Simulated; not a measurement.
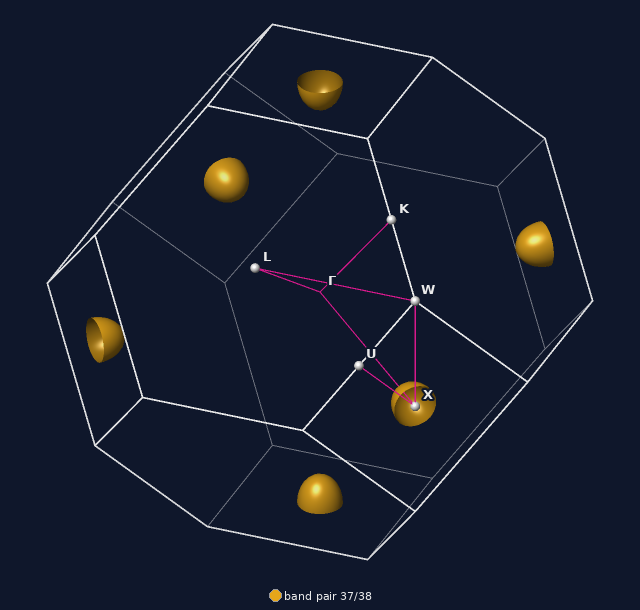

Constant-energy surfaces of AgI (Fm-3m), 0.15 eV above the conduction-band minimum (one colour a band).

These are results of DFT PBE, spin-orbit coupling, plane waves, PAW; levels and slopes on a dense k mesh at the converged density, not measurements. Non-magnetic. With an inversion centre and no moment every band is doubly degenerate; a pair is shown and named once. Mesh 28×28×28, interpolated with the band slopes. The geometry was not relaxed. The cell comes from a database of computed structures, not from a measurement.

Masses come from a second pass at points close to the extrema; at the energies drawn a band may no longer be parabolic.

Question: Where are the valleys, how many are there, and what are their masses?

Answer: Band pair 37/38 forms the conduction edge. Within this energy: three equivalent minima at X, principal masses 0.23, 0.23 and 0.43 mₑ. Further from the edge, not drawn: one minimum at Γ, 0.26 eV above the edge, mass 0.15 mₑ in all directions.

Question: And the gap?

Answer: The gap is indirect, 0.49 eV at this level of theory, which underestimates gaps and can reorder valleys that lie close.

Time for the whole run: 5.9 min on 1 thread of Intel(R) Xeon(R) Platinum 8259CL CPU @ 2.50GHz (Skylake/Cascade Lake), on a shared host, peak memory 1.6 GiB.
